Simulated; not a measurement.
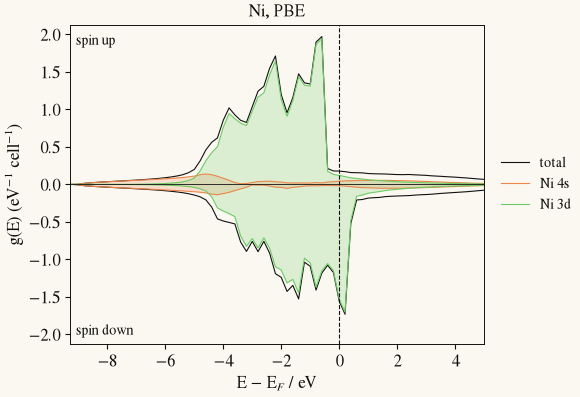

Density of states of Ni, space group Fm-3m, 1 atom in the cell. Computed with an electronic-structure code: DFT, PBE, PAW with the program's default frozen-core files, scalar-relativistic, spin-polarised, 20×20×20 k mesh. Energies are counted from the Fermi level. The partial curves are projected on Löwdin-orthogonalised atomic shells; they sum to less than the total at higher energies, where shells without a projector contribute. Spin-down states are drawn negative.

It is a metal. The density of states at the Fermi level is about 1.7 per eV and cell (mean within 0.25 eV). By projected weight, the states within 0.3 eV of the Fermi level are Ni 3d almost alone. At the Fermi level spin up gives about 0.18 and spin down about 1.5 states per eV, a polarisation (up − down)/(up + down) of about −0.8. The two spin channels differ: the cell has a net moment of 0.6 μB, with spin up in the majority.

Time and hardware: the run behind this took 17 s on one thread (processor not recorded). The command was `dft run input.yaml --threads 1 --pin off --max-ram 3072MiB --backend cpu --events-out ev --progress --plain --runs-dir out`. The program was a development build.
